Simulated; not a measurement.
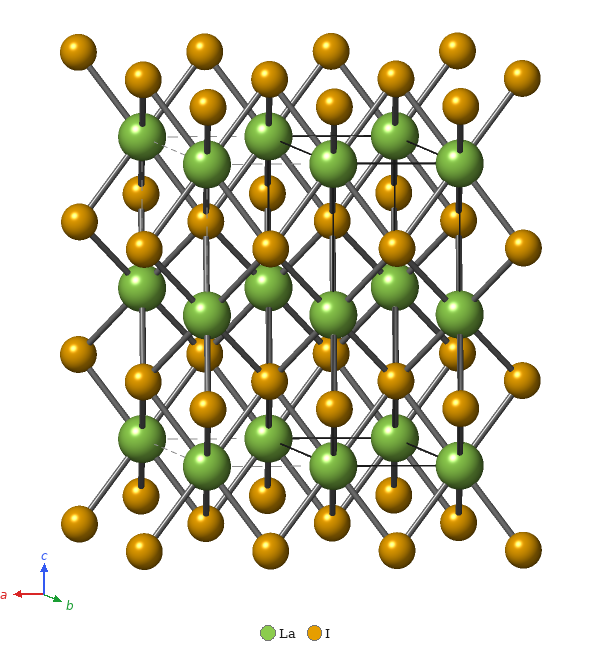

The figure gives a ball-and-stick picture of the atoms, viewed from a general direction. Solid lines give the conventional unit cell, repeated here 2×1×1 times. Every bond is drawn to its end, so some atoms lie outside the box. Cell: a = 3.994 Å, b = 3.994 Å, c = 9.871 Å, α = 90.00°, β = 90.00°, γ = 120.00°.

Describe the arrangement of the atoms.

- The material is LaI.
- It belongs to space group P6_3/mmc (No. 194) and has a primitive hexagonal lattice.
- Type of structure: nickel arsenide (NiAs) type.
- Content of the cell: 2 La, 2 I (Z = 2).
- La bonds to six I at about 3.4 Å. Each I atom has six La in a distorted trigonal prismatic arrangement at about 3.4 Å around it.
- The bonds build a three-dimensional framework.

It goes back to a structure based on an entry of the Crystallography Open Database. Earlier steps of the study may have refined or changed the cell and positions. An electronic-structure calculation with the program was run on it.

The PBEsol single point with spin-orbit coupling behind this (4 atoms in its input) needed 2.3 min of wall time on 8 threads of Intel Xeon 6975P-C (Granite Rapids), with a peak memory of 4.8 GiB. The host was shared, so the time is rough. The program was a development build.
